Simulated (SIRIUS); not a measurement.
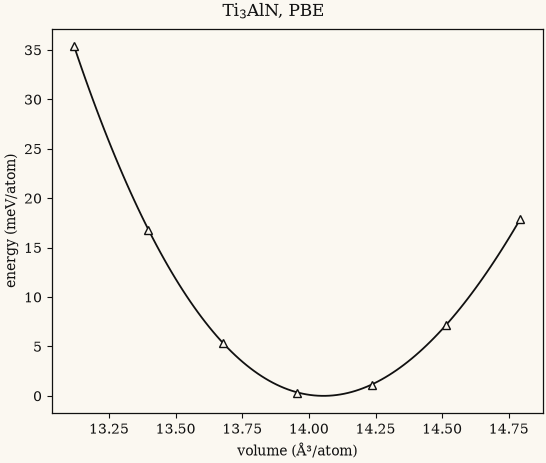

The picture above shows the energy against volume for Ti₃AlN, space group Pm-3m (No. 221).

Cell as given: a = 4.117 Å, b = 4.117 Å, c = 4.117 Å, α = 90.00°, β = 90.00°, γ = 90.00°; 5 atoms.

Computed with SIRIUS 7.12.0: all-electron LAPW DFT, no spin polarisation; energies at scaled volumes of the given cell, shape and fractions fixed, counted from the fit's minimum, third-order Birch-Murnaghan fit. Level: PBE.

```csv
setting,value
k mesh,7×7×7
occupations,Fermi–Dirac
smearing width,0.05 eV
potentials,all electron FP LAPW
program settings,"basis apw+lo standard, gk cutoff 4.67 1/bohr, pw cutoff 24 1/bohr"
```

Question: How stiff is the solid, and where is its volume at rest?

Answer: A third-order Birch–Murnaghan fit gives V0 = 14.05 Å³/atom, B0 = 162 GPa and B′ = 4.2.

The computed values:

```tsv
volume (Å³/atom)	energy (meV/atom)
13.12	35.39
13.40	16.81
13.68	5.38
13.96	0.33
14.24	1.14
14.51	7.18
14.79	17.90
```

The PBE equation of state behind this (5 atoms in its input) took 31 min of wall time on 2 threads of Arm Neoverse V2. The host was shared with other jobs, which can slow a run.
